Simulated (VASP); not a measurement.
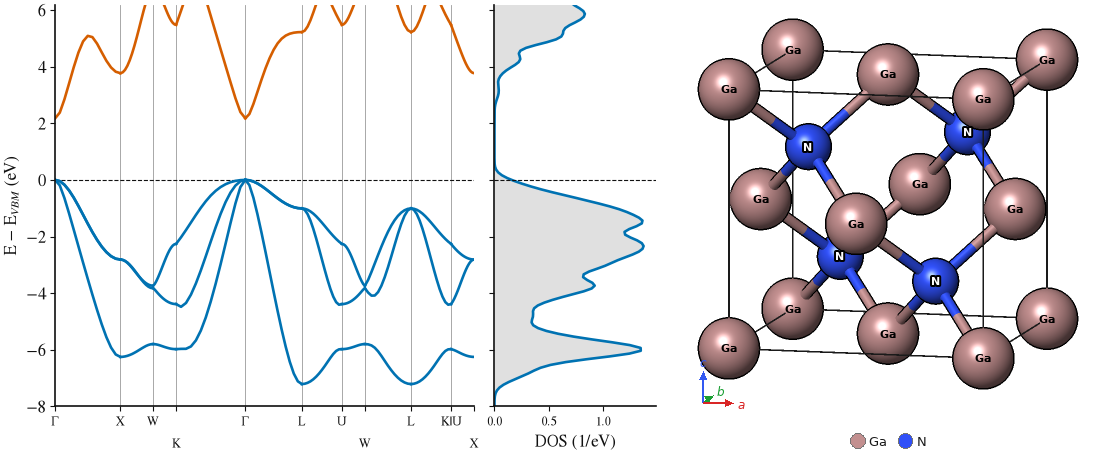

Band structure and density of states of zincblende GaN, space group F-43m, 2 atoms in the primitive cell (cubic a = 4.494 Å), beside the structure. Method: r2SCAN, VASP PAW PBE potentials, release 64 (Ga_d, N), no spin polarisation, no spin-orbit coupling, 10×10×10 k mesh, 520 eV cutoff, Gaussian smearing of 0.02 eV (VASP 6.6.1). Energies are counted from the top of the valence band. The DOS curve is built from the levels of the k mesh with Gaussians 0.55 eV wide, which also blur the band edges; ripples of that width can come from the mesh.

The bands leave a gap. The gap along this path is 2.18 eV and direct: both edges lie at Γ. Three bands meet at the valence-band top at Γ: it is triply degenerate (spin aside). The direct gaps are 7.74 eV at K, 2.18 eV at Γ and 7.74 eV at U.

The PAW data sets were made with another functional. LDA, GGA and most meta-GGA functionals understate gaps. The usual form of GaN is wurtzite. The cell was derived from a database entry in an earlier step, so it needn't be the measured one.

Cost: the r2SCAN band structure behind this (2 atoms in its input) took 90 s of wall time on one MPI rank of Intel Xeon Platinum 8488C (Sapphire Rapids). Launch command: `mpirun -np 1 vasp_std > vasp.out`. The host was shared with other jobs, which can slow a run.
